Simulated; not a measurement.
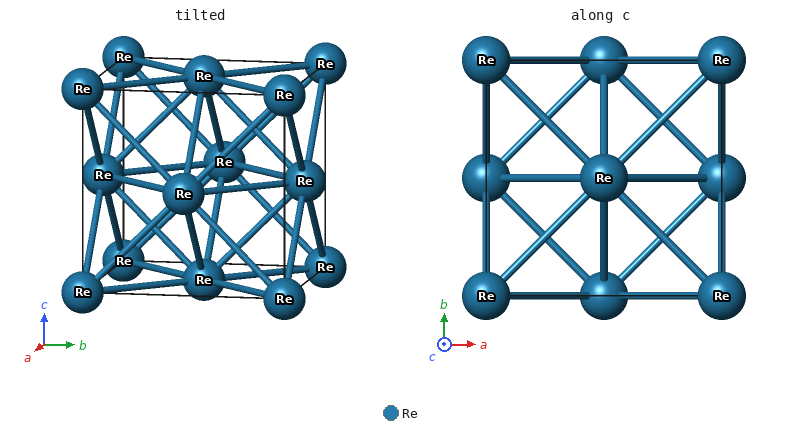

Shown here is a ball-and-stick view of the crystal, taken slightly off an axis and along the c axis. One conventional unit cell is framed, with atoms on its boundary repeated.

Re, face-centred cubic (Cu type), space group Fm-3m (No. 225), a = 3.915 Å, b = 3.915 Å, c = 3.915 Å, α = 90.00°, β = 90.00°, γ = 90.00°. The structure comes from a structure as deposited in the Crystallography Open Database. Earlier steps of the study may have refined or changed the cell and positions. The program was used for an electronic-structure calculation on it.

This one geometry was computed with an electronic-structure code (DFT, plane waves, PAW) at four levels of theory: PBE with spin-orbit coupling, LDA, PBE and r2SCAN.

> Which level gives the highest pressure at this volume, and what does that say about its equilibrium volume?

Highest: PBE with spin-orbit coupling (0.4 GPa) and PBE (0.0 GPa), which points to the largest equilibrium volume. Lowest, with the smallest volume: LDA (-15.5 GPa). Levels within 0.5 GPa of each other can't be told apart.

> How does the band gap change with the level of theory?

All levels give a metal.

> Collect the results in a table.

| level | cutoff (eV) | k-mesh of the run's cell | gap (eV) | pressure (GPa) |
| --- | --- | --- | --- | --- |
| PBE with spin-orbit coupling | 420 | 18×18×18 | metal | 0.4 |
| LDA | 420 | 18×18×18 | metal | -15.5 |
| PBE | 420 | 18×18×18 | metal | 0.0 |
| r2SCAN | 500 | 18×18×18 | metal | -6.3 |

Gaps are taken on the k-mesh or band path of each run.

Wall times: LDA single point, 7.3 s; PBE single point with spin-orbit coupling, 8.8 s; PBE single point, 11 s; r2SCAN single point, 12 s. They ran on one thread of Arm Neoverse V1 or Intel Xeon 6975P-C (Granite Rapids). Launch command: `dft run input.yaml --threads 1 --pin off --max-ram 2560MiB --backend cpu --events-out ev --progress --plain --runs-dir out`. This isn't a like-for-like benchmark. The hosts were shared with other jobs. The program was a development build.
